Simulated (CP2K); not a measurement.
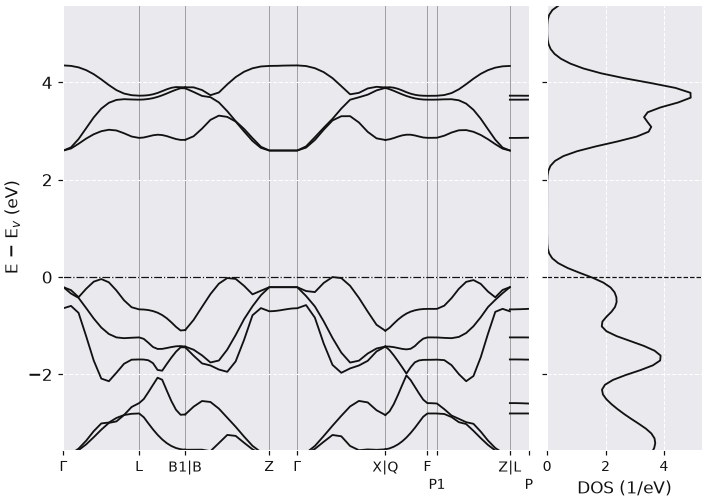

Band structure and density of states. Energies are counted from the top of the valence band. The DOS curve is built from the levels of the k mesh with Gaussians 0.55 eV wide, which also blur the band edges; ripples of that width can come from the mesh.

System: TiO₂, space group R-3m (No. 166), 3 atoms in the primitive cell; a = 2.995 Å, c = 20.945 Å (hexagonal axes).

Method: LDA, GTH_POTENTIALS Ti GTH-PADE-q12, O GTH-PADE-q6; TZVP-MOLOPT-PBE-GTH basis, no spin polarisation, no spin-orbit coupling, 10×10×10 k mesh (CP2K).

> Read off the fundamental gap and say whether it is direct.

A semiconductor. The gap along this path is 2.60 eV and indirect, from the valence-band top between Γ and X to the conduction-band bottom at Γ; the smallest direct gap is 2.81 eV, at Γ.

> What are the direct gaps at Γ, L and F?

The direct gaps are 2.81 eV at Γ, 3.52 eV at L and 3.51 eV at F.

The basis of atomic orbitals isn't converged, which shifts gaps and empty levels. LDA, GGA and most meta-GGA functionals understate gaps. The cell is at −7 GPa in this functional and basis. The usual form of TiO2 is rutile or anatase. In reduced coordinates of the cell that was run, L is (0.5, 0, 0), B1 is (0.5, 0.177, −0.177), B is (0.823, 0.5, 0.177), Z is (0.5, 0.5, 0.5), X is (0.338, 0, −0.338), Q is (0.662, 0.338, 0), F is (0.5, 0.5, 0), P1 is (0.662, 0.662, 0.177) and P is (0.823, 0.338, 0.338).

Time and hardware: the LDA band structure behind this (3 atoms in its input) took 2.3 min of wall time on one thread of Arm Neoverse V2. Command: `OMP_NUM_THREADS=1 cp2k.psmp -i tio2_bands.inp -o tio2_bands.out`. The host was shared with other jobs, which can slow a run.
